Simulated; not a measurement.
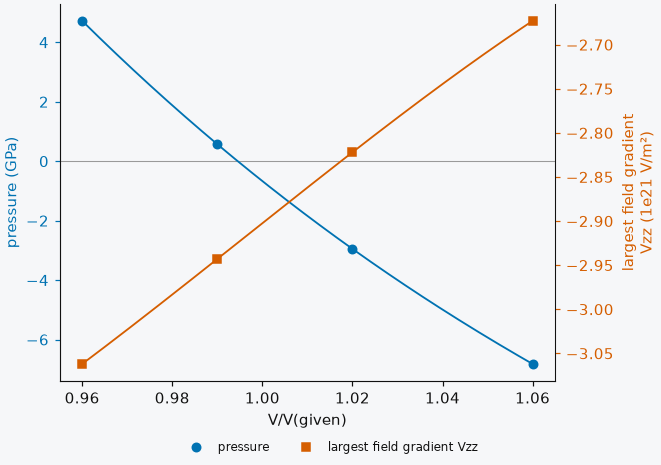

The plot gives the computed pressure and largest field gradient Vzz against V/V(given) for TiSe, space group P6_3/mmc (No. 194).

Starting cell:
```
Ti Se
1.0
     3.55900    0.00000    0.00000
    -1.77950    3.08220    0.00000
     0.00000    0.00000    6.22000
Ti Se
2 2
Direct
  0.00000 0.00000 0.00000
  0.00000 0.00000 0.50000
  0.33333 0.66667 0.25000
  0.66667 0.33333 0.75000
```

Method: periodic Kohn-Sham DFT of a crystal at fixed atoms, scaled to the stated factor times the given cell; pressure positive in compression. Level: PBEsol.

- method: frozen-core PAW
- relativity: scalar
- k mesh: 11×11×6
- occupations: Fermi–Dirac
- smearing width: 0.05 eV
- wave cutoff: 420 eV
- PAW set: soft_2

V(given) is 17.06 Å³/atom.

Give the values behind the plot as a table.

```json
{"V/V(given)": "0.96", "pressure (GPa)": "4.7", "largest field gradient Vzz (1e21 V/m²)": "-3.062"}
{"V/V(given)": "0.99", "pressure (GPa)": "0.6", "largest field gradient Vzz (1e21 V/m²)": "-2.943"}
{"V/V(given)": "1.02", "pressure (GPa)": "-2.9", "largest field gradient Vzz (1e21 V/m²)": "-2.822"}
{"V/V(given)": "1.06", "pressure (GPa)": "-6.8", "largest field gradient Vzz (1e21 V/m²)": "-2.673"}
```

Keep in mind: PAW files made with PBE; no gap: field gradients move with the k mesh; shape and atomic fractions are frozen while scaling, which makes layered, chain and framework solids too stiff.

Time and hardware: 4 timed runs behind this (inputs of 4 atoms) needed 10 to 13 s of wall time each, on one thread of Arm Neoverse V1. Launch command: `dft run input.yaml --threads 1 --pin off --max-ram 4096MiB --backend cpu --events-out ev --progress --plain --runs-dir out`. The hosts were shared with other jobs. The program was a development build.
